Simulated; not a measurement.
Read the following structure.

```cif
data_structure
_symmetry_space_group_name_H-M 'P 1'
_symmetry_Int_Tables_number 1
_cell_length_a 3.5961
_cell_length_b 3.5961
_cell_length_c 5.1770
_cell_angle_alpha 90.000
_cell_angle_beta 90.000
_cell_angle_gamma 90.000
_cell_volume 66.95
loop_
_atom_site_label
_atom_site_type_symbol
_atom_site_fract_x
_atom_site_fract_y
_atom_site_fract_z
_atom_site_occupancy
Zr1 Zr 0.00000 0.00000 0.00000 1
Zr2 Zr 0.50000 0.50000 0.50000 1
O1 O 0.00000 0.50000 0.20026 1
O2 O 0.00000 0.50000 0.70026 1
O3 O 0.50000 0.00000 0.29974 1
O4 O 0.50000 0.00000 0.79974 1
```

### Describe what this structure looks like.

The compound is ZrO2. The atoms follow space group P4_2/nmc (No. 137); the Bravais lattice is primitive tetragonal. With Z = 2, the cell contains 2 Zr, 4 O. The neighbours of Zr are eight O in a distorted cubic arrangement at 2.08 to 2.38 Å. O is coordinated by four Zr in a distorted tetrahedral arrangement at 2.08 to 2.38 Å. Some metal-metal contacts may not be counted. The bonds build a three-dimensional framework.

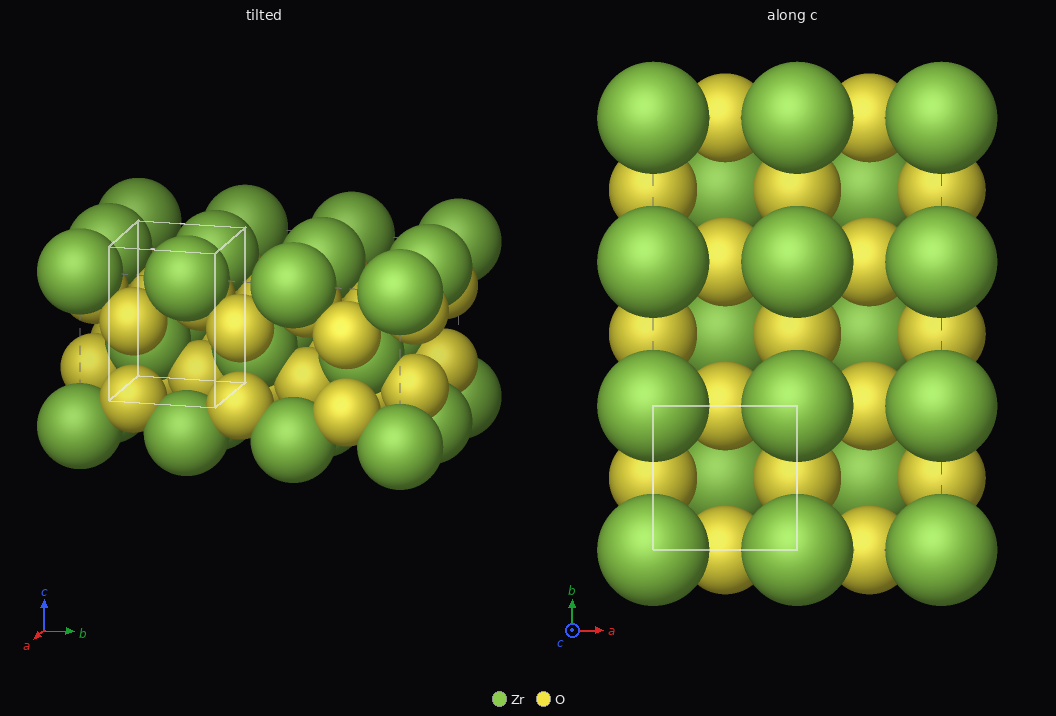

An orthographic space-filling view of the structure, slightly off an axis and along the c axis. One conventional unit cell is drawn solid; the view covers 2×3×1 cells. Colours: zirconium green, oxygen yellow.

Source of the structure: a structure as deposited in the Crystallography Open Database. The atoms were relaxed in a fixed cell with the program, DFT r2SCAN, scalar-relativistic, plane waves, PAW.

The r2SCAN relaxation behind this (6 atoms in its input) needed 27 s of wall time on one thread of Intel Xeon Platinum 8488C (Sapphire Rapids), with a peak memory of 0.57 GiB. The command was `dft run input.yaml --threads 1 --pin off --max-ram 2560MiB --backend cpu --events-out ev --progress --plain --runs-dir out`. The host was shared, and the program was a development build.
